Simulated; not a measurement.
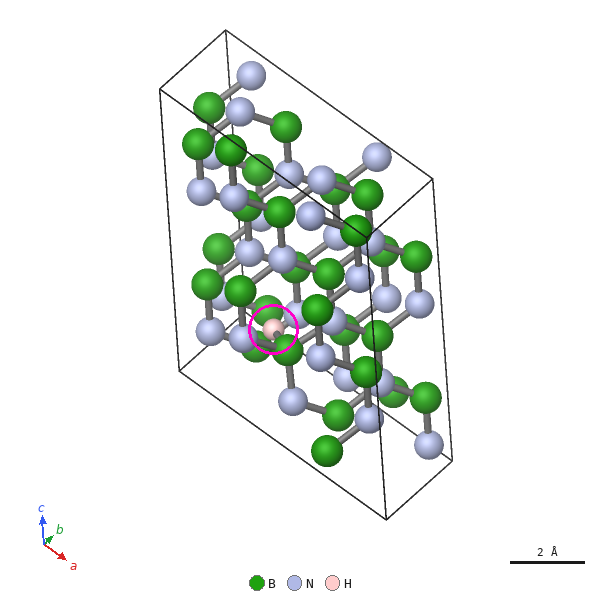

Ball-and-stick representation of a periodic structure, projected slightly off an axis. One supercell is framed, with atoms on its boundary repeated. The host is BN, in a cell of 48 sites, and the cell is neutral. A ring marks the defect's site.

**What imperfection does the supercell contain?**

An interstitial hydrogen atom. It is bonded to one B at about 1.3 Å.

The calculation used an electronic-structure code, DFT PBE+D3(BJ), scalar-relativistic, plane waves, PAW, with wavefunction cutoff 420 eV, a 2×2×2 sampling of the Brillouin zone, Gaussian smearing of 0.01 eV, collinear spins.

**Is a magnetic moment found?**

Yes, a net moment of 1.0 μB per cell in this solution.

The atoms were relaxed in the host's cell with DFT PBE+D3(BJ), scalar-relativistic, plane waves, PAW.

The PBE+D3(BJ) relaxation behind this (49 atoms in its input) took 8.6 min on 4 threads of Arm Neoverse V1, with a peak memory of 1.6 GiB. The machine was shared, so the time is rough. The program was a development build.
